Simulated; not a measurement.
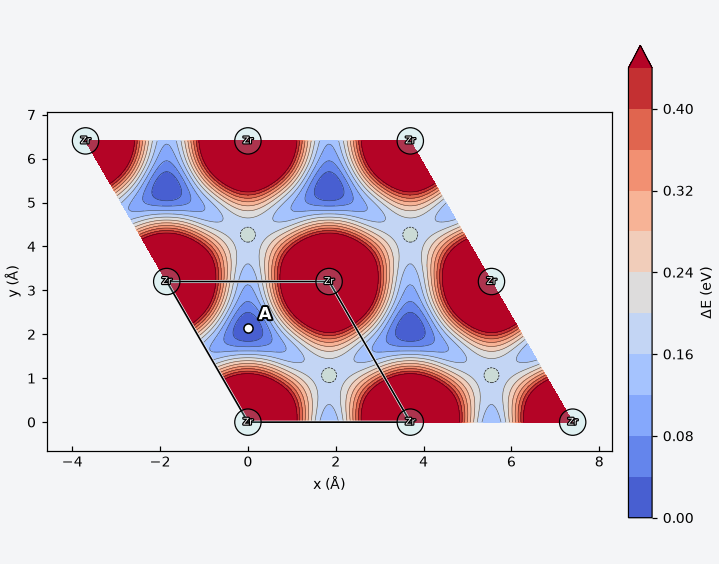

Ge on a ZrS(111) slab cut from the Fm-3m phase (6 atoms of substrate and one adsorbate in a 1 × 1 cell). One Ge atom a 1 × 1 cell is placed over a mesh of places on the rigid (1 1 1) surface, and only its height is relaxed. Places are given modulo a cell vector. The map is drawn in real space over the plane of the surface. Grid: 6 × 6 points. Energies are in eV, from the lowest grid point. With one adsorbate in each 1 × 1 cell, its nearest image is 3.7 Å away, so neighbouring adsorbates interact. These are results of an electronic-structure code, DFT PBE, scalar-relativistic, plane waves, PAW, not measurements.

Drawn: filled contours, labelled circles for the atoms of the top layer and small ones for the second layer, the outline of one cell of the 2 × 2 shown, one colour for all values above the top of the scale, the point A. Between grid points the surface is interpolated.

**Find the lowest pass out of the well at A.**

The easiest path leads from the well at a threefold hollow over a third-layer Zr atom, (2/6, 4/6) of the cell vectors to its copy one period on. Its highest point lies about 0.17 eV above the bottom of the first well on the interpolated surface, at about (0.63, 0.26) of the cell vectors. This is the barrier on the constrained surface; relaxing the other coordinates would change it.

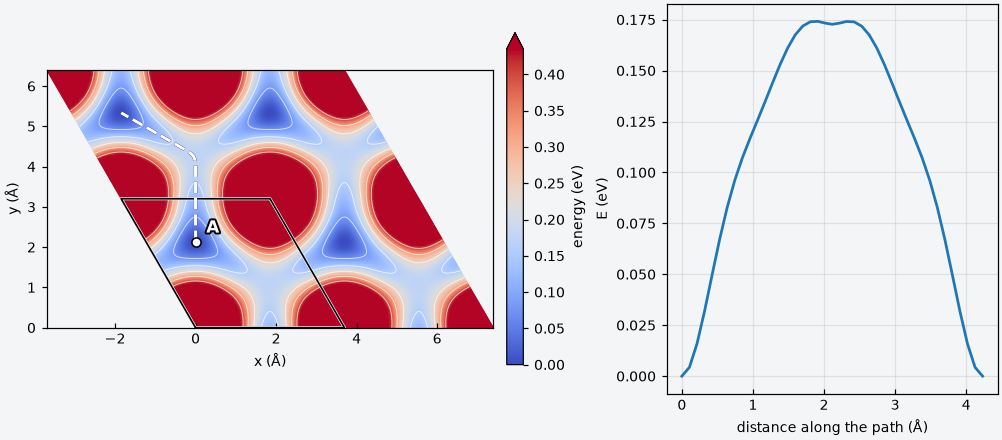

Drawn: a smooth colour map with a few white contour lines, a line along the lowest path, the outline of one cell of the 2 × 2 shown, one colour for all values above the top of the scale, the energy along the path at the right. Between grid points the surface is interpolated.
